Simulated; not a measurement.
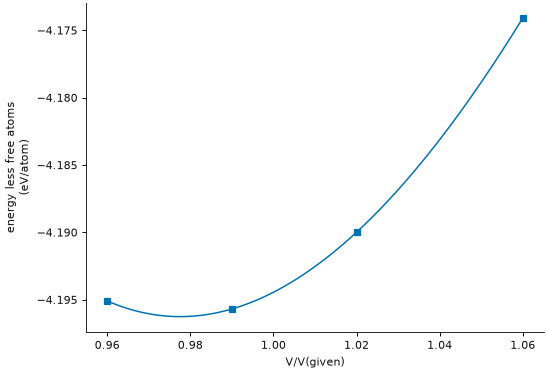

Plotted: energy less free atoms against V/V(given) for BaAlGeH, space group P3m1 (No. 156).

Structure:
```xyz
4
Lattice="4.3448 0.0000 0.0000 -2.1724 3.7627 0.0000 0.0000 0.0000 5.2161" Properties=species:S:1:pos:R:3 pbc="T T T"
Ba    0.0000    0.0000    0.0000
Al    2.1724    1.2542    2.8141
Ge    0.0000    2.5085    2.3738
H     2.1724    1.2542    4.5396
```

Calculation: periodic Kohn-Sham DFT of a crystal at fixed atoms, scaled to the stated factor times the given cell; pressure positive in compression, energy less spherical unpolarised free atoms. Level: PBEsol.

```json
{"setting": "method", "value": "all-electron LAPW"}
{"setting": "relativity", "value": "scalar"}
{"setting": "k mesh", "value": "8×8×6"}
{"setting": "occupations", "value": "Fermi–Dirac"}
{"setting": "smearing width", "value": "0.02 eV"}
{"setting": "basis error target", "value": "1 (meV/atom)"}
{"setting": "nucleus", "value": "Gaussian"}
```

V(given) is 21.32 Å³/atom.

From this curve and the settings, what does the calculation give for the pressure at the same points?

The pressure falls from 1.038 GPa at V/V(given) 0.96 to −3.744 GPa at 1.06, and changes sign near 0.98.

| V/V(given) | pressure (GPa) |
| --- | --- |
| 0.96 | 1.038 |
| 0.99 | −0.677 |
| 1.02 | −2.135 |
| 1.06 | −3.744 |

Limits of the calculation: no spin-orbit coupling on heavy atoms; the atomic fractions, and in a volume scan the shape, are frozen while scaling, which makes layered, chain and framework solids too stiff.

Cost: 4 timed runs behind this (inputs of 4 atoms) took 56 to 58 s of wall time each, on one thread of Intel Xeon Platinum 8488C (Sapphire Rapids). Launch command: `dft run input.yaml --threads 1 --pin off --max-ram 4096MiB --backend cpu --events-out ev --progress --plain --runs-dir out`. The hosts were shared with other jobs. The program was a development build.
